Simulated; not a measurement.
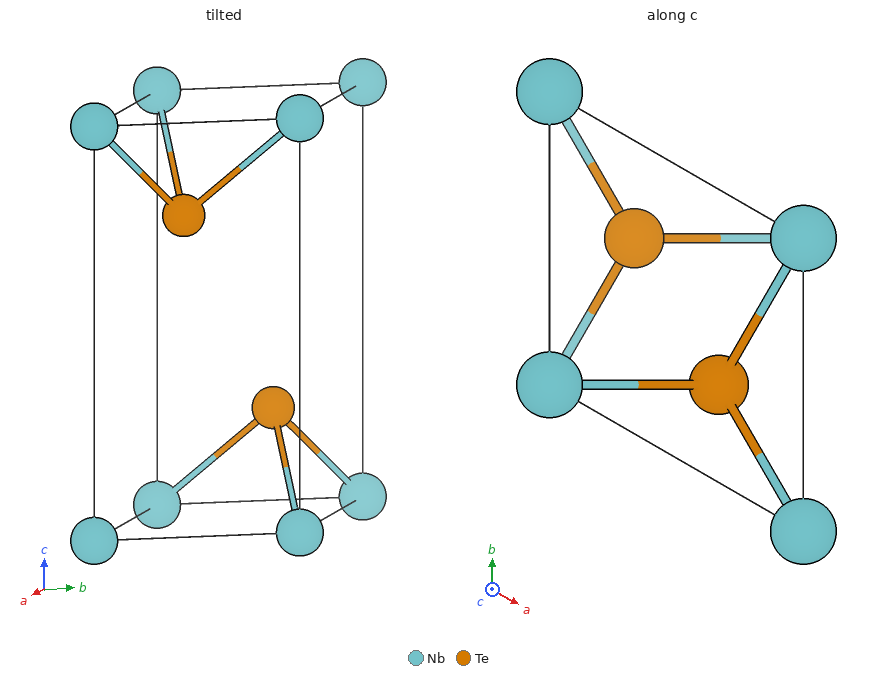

The image is a ball-and-stick drawing of a crystal, viewed slightly off an axis and along the c axis. The edges of the conventional unit cell are marked.

NbTe$_{2}$, cadmium iodide (CdI₂, 1T) type, space group P-3m1 (No. 164), a = 3.684 Å, b = 3.684 Å, c = 7.361 Å, α = 90.00°, β = 90.00°, γ = 120.00°. The structure comes from a structure listed in the Materials Project. Earlier steps of the study may have refined or changed the cell and positions. It went into a calculation with the program.

This one geometry was computed with an electronic-structure code (DFT, plane waves, PAW) at three levels of theory: r2SCAN, PBE with spin-orbit coupling and PBE.

### How does the band gap change with the level of theory?

All levels give a metal.

### Collect the results in a table.

| level | cutoff (eV) | k-mesh of the run's cell | gap (eV) | pressure (GPa) |
| --- | --- | --- | --- | --- |
| r2SCAN | 500 | 12×12×8 | metal | -0.3 |
| PBE with spin-orbit coupling | 420 | 12×12×8 | metal | 0.1 |
| PBE | 420 | 12×12×8 | metal | 0.0 |

Gaps are taken on the k-mesh or band path of each run.

Wall time of the runs with 3 atoms in the input: PBE single point, 27 s; r2SCAN single point, 43 s; PBE single point with spin-orbit coupling, 64 s. They ran on one thread of AMD EPYC 9R45 (Zen 5). This isn't a like-for-like benchmark. The hosts were shared with other jobs. The program was a development build.
